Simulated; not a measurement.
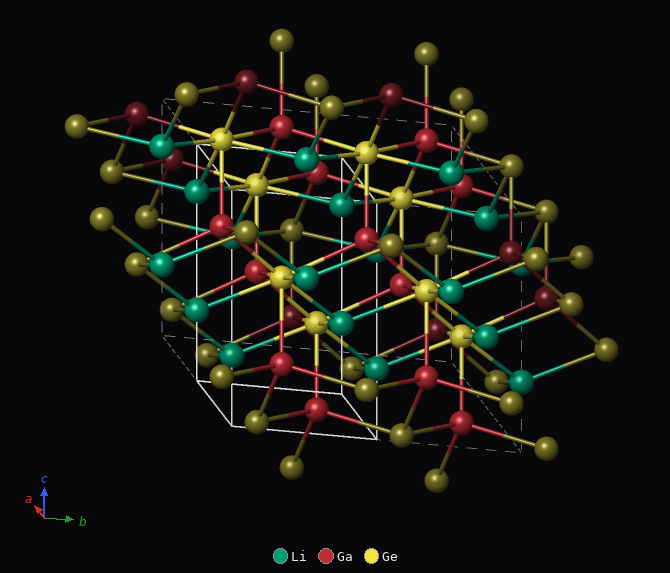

The crystal in a ball-and-stick representation, seen from a general direction. The solid box is one conventional unit cell, and 2×2×1 cells are shown. Every bond is drawn to its end, so some atoms lie outside the box, in fainter colours. Cell: a = 4.351 Å, b = 4.351 Å, c = 7.170 Å, α = 90.00°, β = 90.00°, γ = 120.00°.

- Formula: LiGaGe.
- Symmetry: P6_3mc (No. 186), primitive hexagonal lattice.
- The cell comprises 2 formula units: 2 Li, 2 Ga, 2 Ge.
- The Li atoms are each bonded to three Ge in a trigonal pyramidal arrangement at about 2.6 Å. About every Ga there are four Ge in a tetrahedral arrangement at about 2.6 to 2.7 Å. Each Ge has four Ga and three Li (about 2.6 to 2.7 Å to Ga, 2.6 Å to Li).
- The bonds build a three-dimensional framework.

The cell started as a structure as deposited in the Crystallography Open Database. The cell was then strained or its atoms displaced on purpose. The program was used for an electronic-structure calculation on it.

At this level of theory the cell isn't at rest (stretched, at -7 GPa), so its distances can differ from those at equilibrium, the more so the softer the solid.

Cost: the LDA single point behind this (6 atoms in its input) took 38 s (wall time) on one thread (processor not recorded). The program was a development build.
